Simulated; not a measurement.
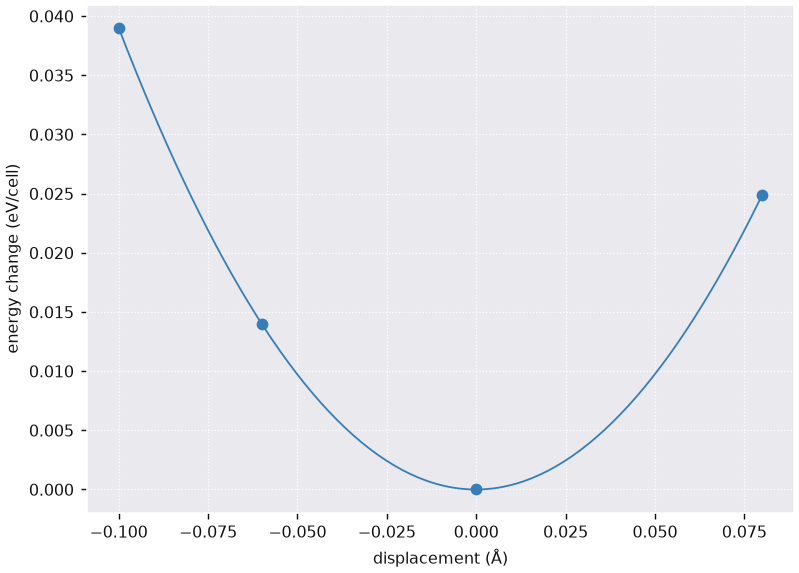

The figure shows the energy change against displacement for Cu, space group Fm-3m (No. 225).

Structure:
```xyz
8
Lattice="-3.5634 3.5634 0.0000 -3.5634 0.0000 3.5634 0.0000 3.5634 3.5634" Properties=species:S:1:pos:R:3 pbc="T T T"
Cu    0.0000    0.0000    0.0000
Cu   -1.7817    1.7817    0.0000
Cu   -1.7817    0.0000    1.7817
Cu    0.0000    1.7817    1.7817
Cu   -3.5634    1.7817    1.7817
Cu   -1.7817    3.5634    1.7817
Cu   -1.7817    1.7817    3.5634
Cu   -3.5634    3.5634    3.5634
```

Calculation: one atom of a crystal moved along a line, all else fixed, by plane-wave density functional theory with PAW datasets, free energies less that of the undisturbed cell, pressure positive in compression; scalar-relativistic. Level: PBEsol, no spin polarisation.

- wave cutoff: 420 eV
- k mesh: 14×14×14
- occupations: Gaussian
- smearing width: 0.15 eV
- k shift: (0, 0, 0) (mesh steps)
- start: relaxed
- moved atom: 1
- direction: (0.7071, −0.7071, 0) (Cartesian unit vector)

From this curve and the settings, what does the calculation give for the force along the direction (sum over moved atoms) and pressure at the same points?

The force along the direction (sum over moved atoms) falls from 0.79 eV/Å at displacement −0.10 Å to −0.63 eV/Å at 0.08 Å, and changes sign near 0.00 Å. The pressure goes from 0.263 GPa at displacement −0.10 Å to 0.175 GPa at 0.08 Å, not monotonically, with a low of 0.019 GPa at 0.00 Å.

| displacement (Å) | force along the direction (sum over moved atoms) (eV/Å) | pressure (GPa) |
| --- | --- | --- |
| −0.10 | 0.79 | 0.263 |
| −0.06 | 0.47 | 0.107 |
| 0.00 | 0.00 | 0.019 |
| 0.08 | −0.63 | 0.175 |

Timing: 4 of the runs behind this (PBEsol single point; inputs of 8 atoms) took 46 s to 2 min of wall time each, on 1 to 2 threads of AMD EPYC 9R45 (Zen 5) or Intel Xeon Platinum 8259CL (Skylake/Cascade Lake). Launch command of the longest: `dft run input.yaml --threads 1 --pin off --max-ram 2560MiB --backend cpu --events-out ev --progress --plain --runs-dir out`. The hosts were shared, and the program was a development build.
